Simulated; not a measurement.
GeSe2 (space group P4_2/nmc, No. 137). Coordinates: the end point of a relaxation with the program, DFT PBE, scalar-relativistic, plane waves, PAW; the starting structure was generated, so it need not be a known form of this composition.

```cif
data_structure
_symmetry_space_group_name_H-M 'P 1'
_symmetry_Int_Tables_number 1
_cell_length_a 3.7249
_cell_length_b 3.7249
_cell_length_c 12.4748
_cell_angle_alpha 90.000
_cell_angle_beta 90.000
_cell_angle_gamma 90.000
_cell_volume 173.09
loop_
_atom_site_label
_atom_site_type_symbol
_atom_site_fract_x
_atom_site_fract_y
_atom_site_fract_z
_atom_site_occupancy
Ge1 Ge 0.00000 0.00000 0.50000 1
Ge2 Ge 0.50000 0.50000 0.00000 1
Se1 Se 0.00000 0.50000 0.87710 1
Se2 Se 0.00000 0.50000 0.37710 1
Se3 Se 0.50000 0.00000 0.62290 1
Se4 Se 0.50000 0.00000 0.12290 1
```

Bonds are taken as Ge–Se below 2.7 Å. The graph is simplified in the usual way: terminal and isolated atoms are pruned, two-connected atoms become edges.

What net does this leave?

The result is a uninodal 4-connected, two-periodic (layers) net: Ge is a 4-connected node. Se becomes part of the edges. It is the sql net, known from the square lattice. The layers lie parallel to (001).

```
node  links  point symbol  coordination sequence
  Ge      4         4⁴·6²        4 8 12 16 20 24
```

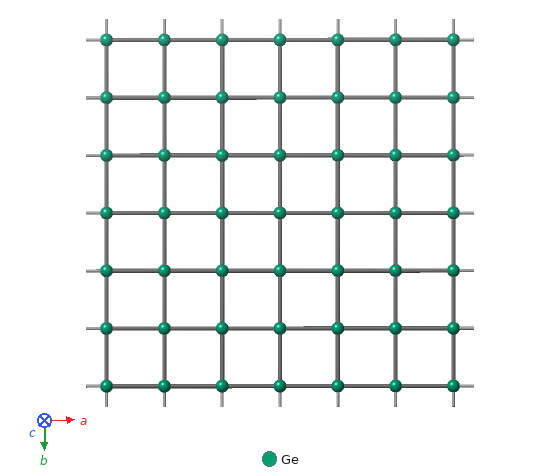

Nodes are coloured by topological kind. One layer is drawn. Short stubs are edges that leave the cut-out.

Timing: the PBE cell relaxation behind this (6 atoms in its input) took 12 min on one thread of Arm Neoverse N1, with a peak memory of 0.73 GiB. The command was `dft run input.yaml --threads 1 --pin off --max-ram 2560MiB --backend cpu --events-out ev --progress --plain --runs-dir out`. The host was shared, and the program was a development build.
